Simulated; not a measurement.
# Calculations on RbAu

Part 1: Relaxation

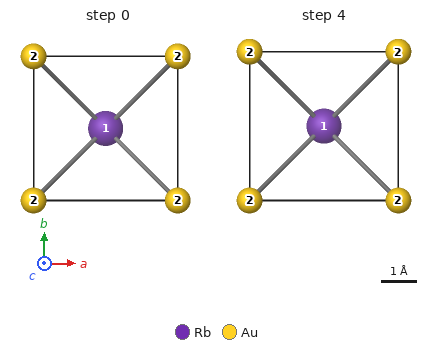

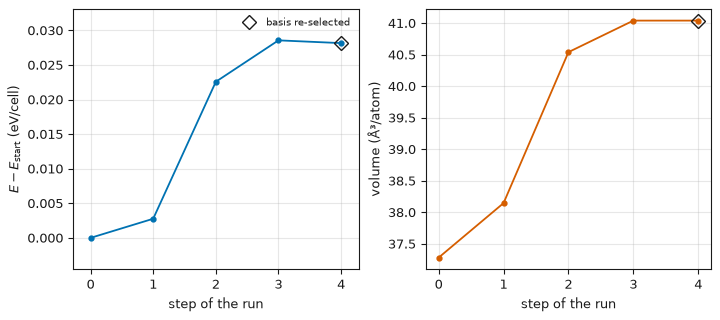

First and last geometry of a relaxation of solid RbAu (set up in Pm-3m), with the history of the run. The picture is a ball-and-stick view of the cell of the calculation, seen along the c axis.

Case: relaxed at -1 GPa.

These are results of DFT PBE, scalar-relativistic, plane waves, PAW, not measurements.

Input file:
```yaml
crystal:
  lattice:
    - [4.2089604746, 0.0, 0.0]
    - [0.0, 4.2089604746, 0.0]
    - [0.0, 0.0, 4.2089604746]
  atoms:
    - { symbol: Rb, position: [0.5, 0.5, 0.5] }
    - { symbol: Au, position: [0.0, 0.0, 0.0] }
basis:
  ecutwfc: 420
kpoints:
  mp_grid: { grid: [10, 10, 10] }
hamiltonian:
  xc: pbe
scf:
  occupations: { method: gaussian, width: 0.02 }
output:
  forces: true
  stress: true
  eigenvalues: true
relax:
  adjacent_minimum: "off"
  f_tol: 0.008
  max_steps: 50
  cell: { stress_tol: 0.08, p_target: -1.0 }
```

> Did the run converge, and what did it change?

It converged. Over 3 accepted moves (4 points after the start) the energy rises by 28.2 meV per cell of the calculation. With the target pressure of -1 GPa, the enthalpy E + pV changes by −18.8 meV per cell of the calculation. All forces vanish by symmetry, so only the cell relaxes. The pressure goes from −0.12 to −1.00 GPa. At 1 point the geometry stayed and the basis and grid were re-selected for the new cell (energy shift of 0.4 meV per cell of the calculation at most each time). No atom moves by more than 0.005 Å relative to the cell. The volume changes by +10.1 %, with a = b = c 4.209 → 4.346 Å (+3.3 %). Near-neighbour distances that change, for instance: Rb1–Au2 3.645 → 3.764 Å. The space group stays Pm-3m (No. 221). The run took about 13 core-seconds on a shared host.

Part 2: Relaxation

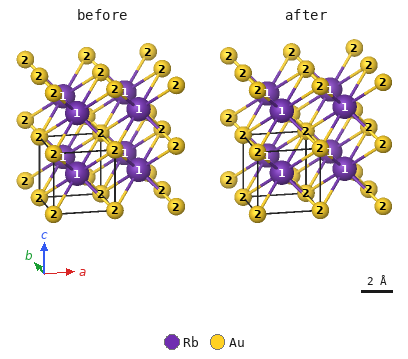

The structure of solid RbAu (set up in Pm-3m) before (left) and after (right) a relaxation, at one scale.

Style: ball-and-stick. Shown: the cell of the calculation, repeated 2 × 2 × 2 with one cell outlined, slightly off an axis.

All numbers below come from DFT PBE, scalar-relativistic, plane waves, PAW.

Input file:
```yaml
crystal:
  lattice:
    - [4.098, 0.0, 0.0]
    - [0.0, 4.098, 0.0]
    - [0.0, 0.0, 4.098]
  atoms:
    - { symbol: Rb, position: [0.5, 0.5, 0.5] }
    - { symbol: Au, position: [0.0, 0.0, 0.0] }
basis:
  ecutwfc: 420
kpoints:
  mp_grid: { grid: [10, 10, 10] }
hamiltonian:
  xc: pbe
scf:
  occupations: { method: gaussian, width: 0.01 }
output:
  forces: true
  stress: true
  eigenvalues: true
relax:
  adjacent_minimum: "off"
  f_tol: 0.005
  max_steps: 80
  cell: { stress_tol: 0.05 }
```

> What changed between the two?

No atom moves by more than 0.005 Å relative to the cell. The drawn cell changes as follows: a = b = c 4.098 → 4.195 Å (+2.4 %); the volume changes by +7.3 %. Near-neighbour distances that change, for instance: Rb1–Au2 3.549 → 3.633 Å. The space group stays Pm-3m (No. 221). The energy falls by 7.4 meV per atom in 3 accepted moves (4 points after the start). All forces vanish by symmetry, so only the cell relaxes. Pressure: 1.01 GPa at the start and 0.00 GPa at the end. At 1 point the geometry stayed and the basis and grid were re-selected for the new cell (energy shift of 0.2 meV per atom at most each time). The run took roughly 13 core-seconds on a shared host.

Part 3: Series

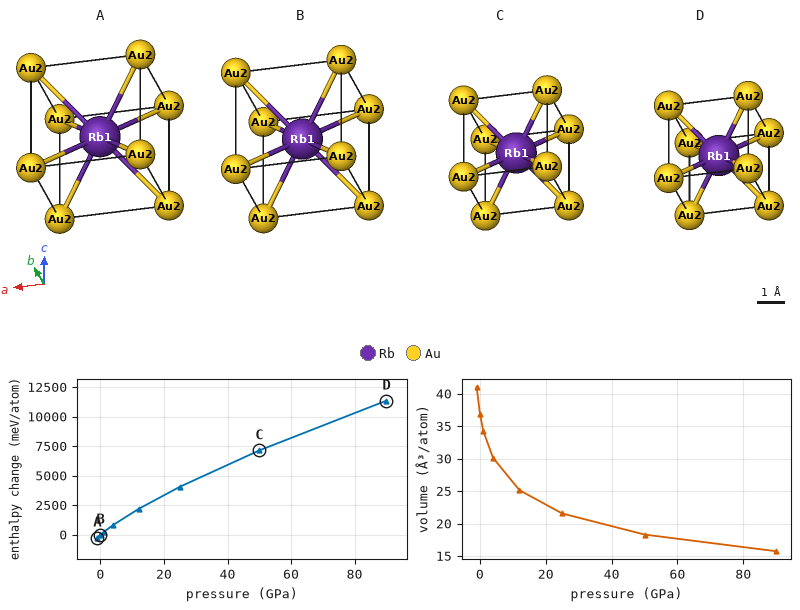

Members of a series of calculations on a crystal of RbAu (set up in Pm-3m), marked on the first curve. Style: ball-and-stick. Shown: the cell of the calculation, from a free direction.

Level of theory: DFT PBE, scalar-relativistic, plane waves, PAW. Settings: plane-wave cutoff 420 eV; occupations gaussian; no spin polarisation. The k-mesh is chosen for each cell (10×10×10, 12×12×12, 14×14×14). Smearing widths differ between the runs.

Describe the series.

The structure is relaxed at several pressures. A (pressure −1.0 GPa): enthalpy change −242 meV/atom, volume 41.04 Å³ per atom. B (pressure 0.0 GPa): enthalpy change 0.0 meV/atom, volume 36.92 Å³ per atom. C (pressure 50.0 GPa): enthalpy change 7138 meV/atom, volume 18.31 Å³ per atom. D (pressure 90.0 GPa): enthalpy change 11352 meV/atom, volume 15.74 Å³ per atom. The rest compares A with D. The volume changes by −61.7 %, with a = b = c 4.346 → 3.157 Å (−27.4 %). Some distances before and after: Au–Rb 3.764 → 2.734 Å.
